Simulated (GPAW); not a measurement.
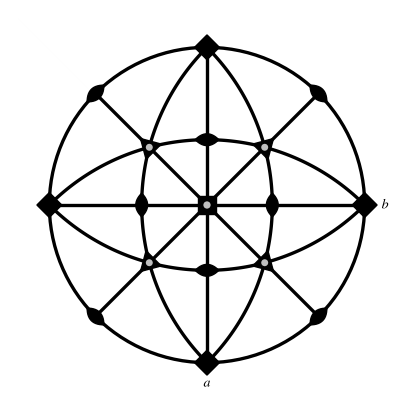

Stereographic projection: heavy lines are mirror planes (a heavy rim: a mirror in the plane of the page); lens, triangle, square and hexagon are 2-, 3-, 4- and 6-fold axes, a lens in an open square is −4, a triangle in an open hexagon −6; thin dashed diameters join the ends of axes that lie in the page; a small open circle marks inversion. The c axis points at the viewer. Computed from the symmetry operations of a computed or model structure of composition CeTe.

**Name the crystal class.**

m-3m (Oh), order 48, cubic system: three fourfold axes, four threefold axes, six twofold axes, nine mirror planes, an inversion centre.

**Can such a crystal be piezoelectric, pyroelectric or chiral?**

It is centrosymmetric, so neither piezoelectric nor pyroelectric; it is not chiral.

The PBE single point behind this (2 atoms in its input) took 92 s on one thread of Arm Neoverse V1. The host was shared, so the time is rough.
